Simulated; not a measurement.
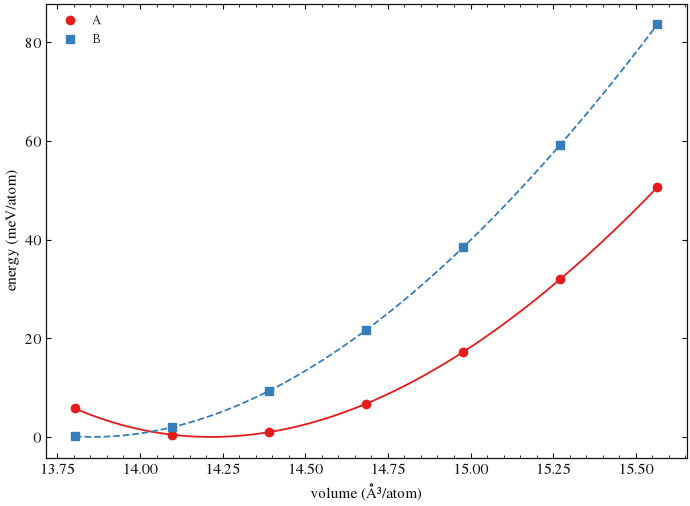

The figure compares two calculations of the energy against volume, each curve from its own zero. The first is for TiSi, space group Amm2 (No. 38).

The cell holds 2 atoms.

Calculation: all-electron LAPW DFT, no spin polarisation; energies at scaled volumes of the given cell, shape and fractions fixed, counted from the fit's minimum, third-order Birch-Murnaghan fit. Level: LDA.

| setting | value |
| --- | --- |
| k mesh | 7×10×10 |
| occupations | Fermi–Dirac |
| smearing width | 0.05 eV |
| potentials | all electron LAPW, scalar relativistic |
| program settings | basis error eV/atom 0.001 |

In the second, the level changes from LDA to PBEsol.

Q: Which of A and B is the second calculation, and what did the change do?

A: A. The equilibrium volume rises from 13.86 to 14.21 Å³/atom (+2.5 %) and the bulk modulus falls from 155 to 147 GPa (−5.2 %).

For LDA, limits of the calculation: the fit and the printed pressures may not fully agree, or the minimum may lie near the end of the range; the atomic fractions, and in a volume scan the shape, are frozen while scaling, which makes layered, chain and framework solids too stiff.

For PBEsol, limits of the calculation: the atomic fractions, and in a volume scan the shape, are frozen while scaling, which makes layered, chain and framework solids too stiff.

V0 and the bulk modulus come from third-order Birch–Murnaghan fits.

Wall times with 2 atoms in the input: LDA equation of state, 11 min; PBEsol equation of state, 12 min. They ran on one thread of Intel Xeon at 2.5 GHz (Skylake/Cascade Lake). Each time covers all that its run computed. The hosts were shared, so the times are rough. The program was a development build.
